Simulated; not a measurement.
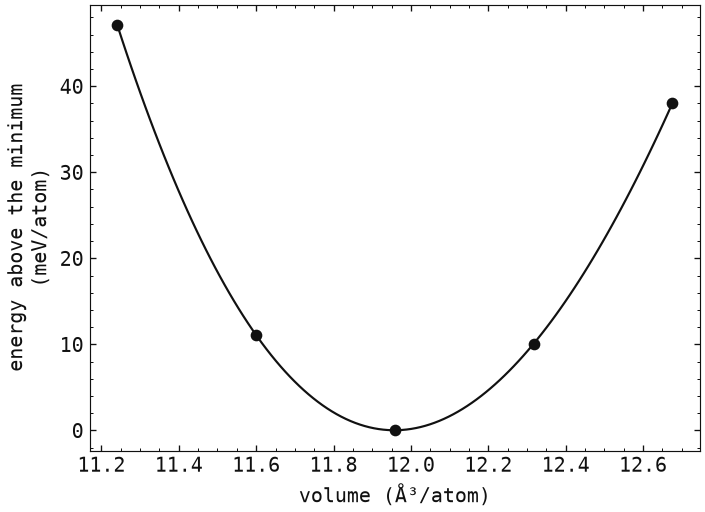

Plotted: energy above the minimum against volume for Mo₂N, space group I4_1/amd (No. 141).

Cell as given: a = 4.977 Å, b = 4.977 Å, c = 4.977 Å, α = 129.39°, β = 129.39°, γ = 74.38°; 6 atoms.

Computed with an electronic-structure code: third-order Birch-Murnaghan fit to density functional energies at scaled volumes of the given relaxed cell, shape and atoms relaxed at each volume (as far as symmetry leaves them free); energies count from the fitted minimum; plane waves with PAW datasets, Γ-centred k mesh. Level: r2SCAN, no spin polarisation.

- wave cutoff: 500 eV
- k mesh: 12×12×12
- occupations: Gaussian
- smearing width: 0.1 eV

> What equilibrium volume and bulk modulus follow from the curve?

A third-order Birch–Murnaghan fit gives V0 = 11.96 Å³/atom, B0 = 314 GPa and B′ = 4.5.

> Is there a gap?

No, the levels on the k mesh show a metal at every point.

Cost: 5 of the runs behind this (inputs of 6 atoms) took 2.2 to 4.5 min of wall time each (median 2.3 min), on one thread of Intel Xeon Platinum 8488C (Sapphire Rapids). The hosts were shared, so the times are rough. The program was a development build.
